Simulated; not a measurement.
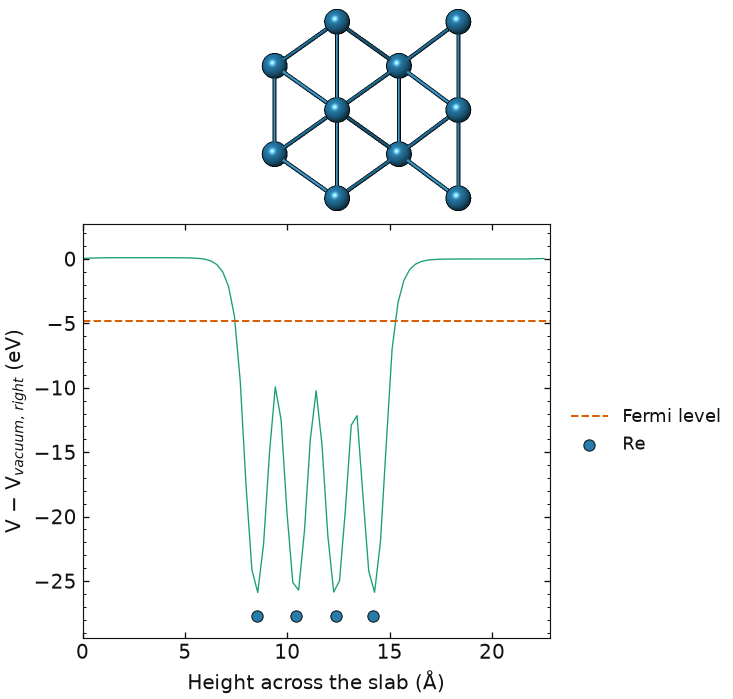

Write a caption with the findings.

Plane-averaged electrostatic potential energy of an electron across the slab; circles at the bottom mark the heights of the atoms (positions after relaxation). The structure is drawn too. System: a (100) slab cut from Re (Fm-3m), 4 atoms in the cell. DFT PBEsol, scalar-relativistic, plane waves, PAW, no spin polarisation, 10×10×1 k mesh, Gaussian smearing of 0.1 eV.

The work function is 4.84 eV at the right face and 4.94 eV at the left. The vacuum levels differ by 0.10 eV, so the slab carries a dipole along its normal. Atoms held fixed in the relaxation can make the faces differ, or add to their difference. The outermost atoms are 5.7 Å apart, which leaves 17.1 Å of vacuum in a cell 22.8 Å high.

Spin-orbit coupling is left out, which matters for Re.

A run of the PBEsol relaxation behind this (4 atoms in its input) took 30 s (wall time) on one thread of Intel Xeon 6975P-C (Granite Rapids), with a peak memory of 0.47 GiB. The host was shared, so the time is rough. The program was a development build.
